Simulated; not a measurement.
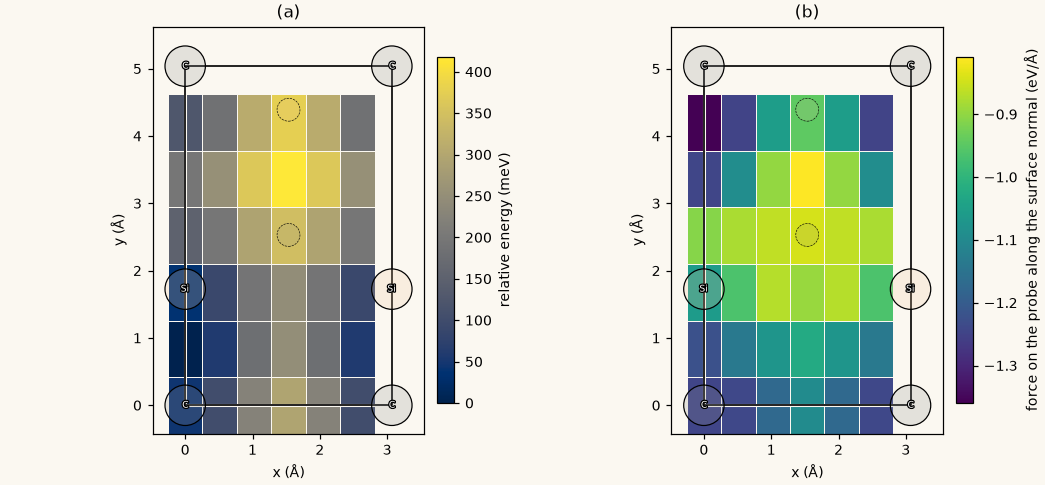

Cu on a SiC(100) slab cut from the P6_3mc phase, its upper half relaxed before the scan (16 atoms of substrate and one adsorbate in a 2 × 1 cell). Cu is moved over the surface cell at a fixed height above a rigid substrate; the origin of the map has the adsorbate above C15; the height is held at 2.50 Å. Places are given modulo a cell vector. The map is drawn in real space over the plane of the surface. The grid has 6 × 6 points; 24 points were computed and 12 follow by symmetry. Places are given in fractions of the 1 × 1 surface cell. Energies are in meV, from the lowest grid point. The magnetic moment jumps between some neighbouring points. At a fixed height the lowest place need not be the adsorption site. The calculation used an electronic-structure code, DFT PBE+D3(BJ), scalar-relativistic, plane waves, PAW. Settings: cutoff 420 eV, k-mesh 5×5×1, gaussian smearing 0.05 eV, spin-polarised.

Panel (a) is the energy; panel (b) is the computed force on the probe along the surface normal, in eV/Å.

In the figure: one coloured cell a grid point, labelled circles for the atoms of the top layer and small ones for the second layer, the outline of one cell of the plane.

Question: How does the force on the probe along the surface normal vary over the map, and what is it at the lowest grid point?

Answer: It runs from −1.36 eV/Å at (0/6, 5/6) of the cell vectors [nearest 1 C at 2.64 Å] to −0.81 eV/Å at a fourfold hollow (C–C–Si–Si), (3/6, 4/6) of the cell vectors. At the lowest grid point, a bridge site between C and Si, (0/6, 1/6) of the cell vectors, it is −1.22 eV/Å.

```
second ↓, first →    0/6    1/6    2/6    3/6    4/6    5/6
              5/6  −1.36  −1.25  −1.05  −0.95  −1.05  −1.25
              4/6  −1.24  −1.09  −0.90  −0.81  −0.90  −1.09
              3/6  −0.91  −0.88  −0.86  −0.85  −0.86  −0.88
              2/6  −1.06  −0.97  −0.87  −0.89  −0.87  −0.97
              1/6  −1.22  −1.14  −1.07  −1.03  −1.07  −1.14
              0/6  −1.25  −1.24  −1.17  −1.10  −1.17  −1.24
```

PAW datasets: the set soft_1.

Run time: a run of the calculation behind this (17 atoms in its input) took 31 min on 4 threads of Arm Neoverse V1. Launch command: `dft run input.yaml --threads 4 --pin off --max-ram 12288MiB --backend cpu --events-out ev --progress --plain --runs-dir out`. The host was shared with other jobs. The program was a development build.
